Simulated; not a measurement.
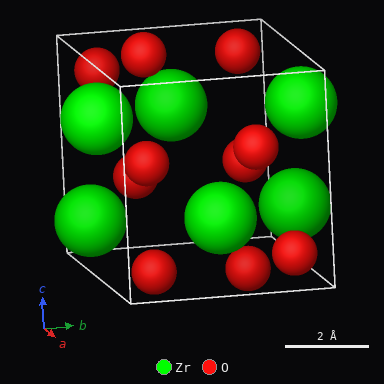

The crystal in a spheres-only representation, seen slightly off an axis. The parallelepiped is the simulation cell.

```
CELL_PARAMETERS angstrom
5.10222 0.00000 0.00000
0.00000 5.16316 0.00000
-0.84308 0.00000 5.20214
ATOMIC_POSITIONS crystal
Zr 0.27510 0.04020 0.20970
Zr 0.72490 0.54020 0.29030
Zr 0.72490 0.95980 0.79030
Zr 0.27510 0.45980 0.70970
O 0.06930 0.33200 0.34410
O 0.93070 0.83200 0.15590
O 0.93070 0.66800 0.65590
O 0.06930 0.16800 0.84410
O 0.45010 0.75570 0.47800
O 0.54990 0.25570 0.02200
O 0.54990 0.24430 0.52200
O 0.45010 0.74430 0.97800
```

Theory: DFT, PAW plane waves, PBEsol. Numerical settings: wavefunction cutoff 420 eV, a 5×5×5 sampling of the Brillouin zone, Fermi-Dirac smearing of 0.1 eV, no spin polarisation.

Question: List the Bader charges.

Answer: Zr +2.57 e; O -1.31 to -1.26 e.

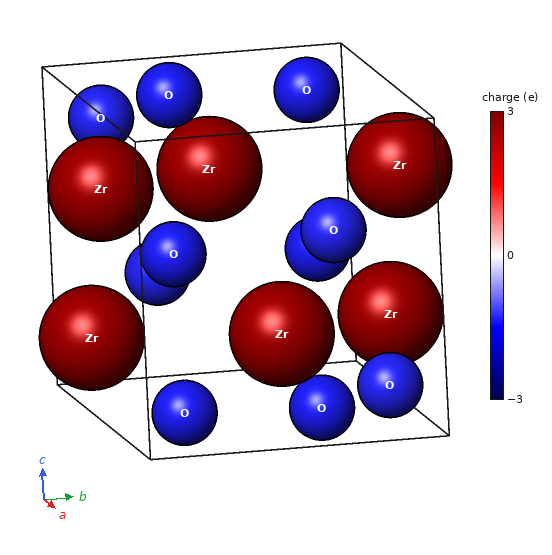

The atoms coloured by those charges.

Note that this is a measured structure from the Crystallography Open Database, scaled to 97.4 % of the listed volume, and that it hasn't been relaxed. The program was used for an electronic-structure calculation on it.

At this level of theory the cell isn't at rest (compressed, at 5 GPa), so its distances can differ from those at equilibrium, the more so the softer the solid.

Cost: the run behind this (12 atoms in its input) needed 3.3 min on one thread (processor not recorded). The program was a development build.
